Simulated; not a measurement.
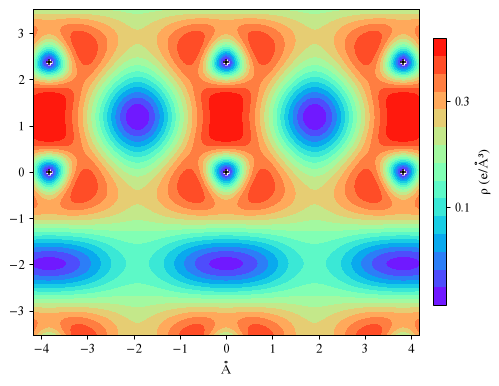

The valence pseudo-density on a plane through atoms (crosses mark nuclei in the plane).

All numbers below come from an electronic-structure code, DFT r2SCAN, scalar-relativistic, plane waves, PAW.

Candidates:
A. Mg₂Si, a = 6.34 Å, b = 6.34 Å, c = 6.34 Å, α = 90.00°, β = 90.00°, γ = 90.00°. Space group Fm-3m.
B. Si, a = 3.83 Å, b = 3.83 Å, c = 6.34 Å, α = 90.00°, β = 90.00°, γ = 120.00°. Space group P6₃/mmc; a structure from a database of computed crystals, not necessarily the ambient phase.
C. Al₃InAs₄, a = 8.17 Å, b = 8.17 Å, c = 8.16 Å, α = 60.00°, β = 60.00°, γ = 60.02°. Space group Amm2; a generated structure, not necessarily the stable one.

> Which system is this?

Candidate B: Si on the (100) plane of the conventional cell, which holds Si. Si–Si (2.37 Å): ρ is about 0.57 e/Å³ halfway.

Run times: 3 timed runs behind this (inputs of 3 to 16 atoms) took 12 to 49 s of wall time each, on 2 to 4 threads of Arm Neoverse V1. The hosts were shared with other jobs. The program was a development build.
